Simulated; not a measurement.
System: AlCo.

Input file:

```
crystal:
  lattice:
    - [2.81940321, 0.0, 0.0]
    - [0.0, 2.81940321, 0.0]
    - [0.0, 0.0, 2.81940321]
  atoms:
    - { symbol: Al, position: [0.0, 0.0, 0.0] }
    - { symbol: Co, position: [0.5, 0.5, 0.5] }
basis:
  ecutwfc: 420
kpoints:
  mp_grid: { grid: [14, 14, 14] }
hamiltonian:
  xc: pbesol
scf:
  occupations: { method: gaussian, width: 0.1 }
output:
  forces: true
  stress: true
  eigenvalues: true
  write_density: true
  write_potential: true
  elf: true
  volumetric_format: npy
relax:
  adjacent_minimum: "off"
  f_tol: 0.005
  max_steps: 80
  cell: { stress_tol: 0.05 }
```

Command:

```sh
dft run input.yaml --threads 4 --pin off --max-ram 11264MiB --backend cpu --events-out ev --progress --plain --runs-dir out
```

Below, planes, directions and counts refer to the conventional cell (a = 2.82 Å, b = 2.82 Å, c = 2.82 Å, α = 90.00°, β = 90.00°, γ = 90.00°).

The fields are those of the relaxed geometry.

Space group Pm-3m; a cell that goes back to a database of computed crystals (as listed there, or changed since), not necessarily the ambient phase; computed without spin polarisation.

Computed with DFT PBEsol, scalar-relativistic, plane waves, PAW.

Question: What will maps of the valence pseudo-density and electron localisation function show?

Answer: Al–Co (2.44 Å): the density is about 0.33 e/Å³ at the midpoint; the ELF is about 0.40 at the midpoint.

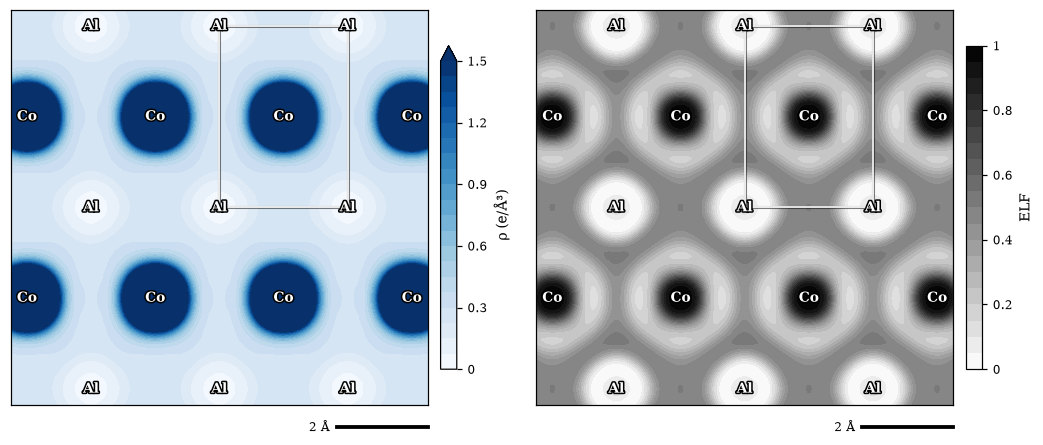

Computed valence pseudo-density and electron localisation function on the (101̄) plane of the conventional cell, in this order. 

The density is the valence pseudo-density of a PAW calculation; it isn't the true density close to the nuclei.

Time and hardware: a run of the PBEsol cell relaxation behind this (2 atoms in its input) took 3 s of wall time on 4 threads of Arm Neoverse V1, with a peak memory of 0.34 GiB. The host was shared, and the program was a development build.
